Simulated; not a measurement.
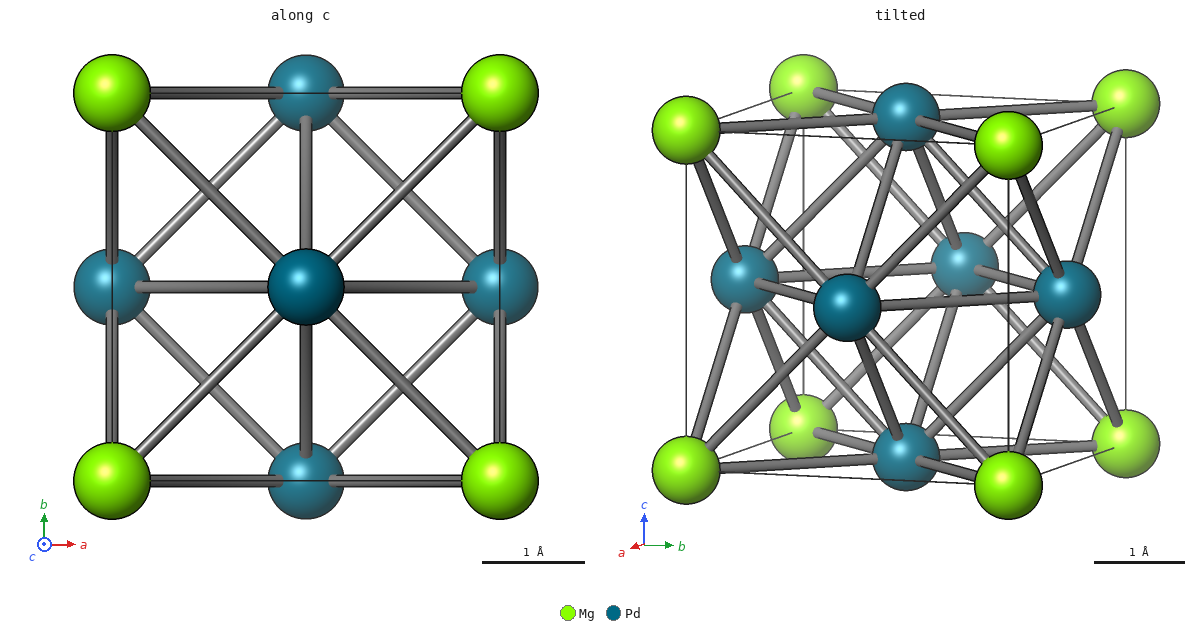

Ball-and-stick representation of a periodic structure, projected along the c axis and slightly off an axis. One conventional unit cell is outlined, and atoms on its boundary appear in each equivalent place.

MgPd₃, space group Pm-3m (No. 221), a = 3.82 Å, b = 3.82 Å, c = 3.82 Å, α = 90.00°, β = 90.00°, γ = 90.00°.

All computed values are from DFT PBE, scalar-relativistic, plane waves, PAW. Settings: plane waves up to 420 eV, 10×10×10 k-mesh, Gaussian smearing of 0.1 eV, no spin polarisation.

Does it come out as a metal, or with a gap?

Answer. A metal: bands cross the Fermi level.

State the hydrostatic pressure.

Answer. The computed pressure is 19.4 GPa (compressed: it would expand).

The structure comes from a structure listed in the Materials Project. The cell was then strained or its atoms displaced on purpose. It went into a calculation with the program.

At this level of theory the cell isn't at rest (compressed, at 19 GPa), so its distances can differ from those at equilibrium, the more so the softer the solid.

Run time: the PBE single point behind this (4 atoms in its input) needed 4.9 s (wall time) on one thread (processor not recorded). Command: `dft run input.yaml --threads 1 --pin off --max-ram 1331MiB --backend cpu --events-out ev --progress --plain --runs-dir out`. The program was a development build.
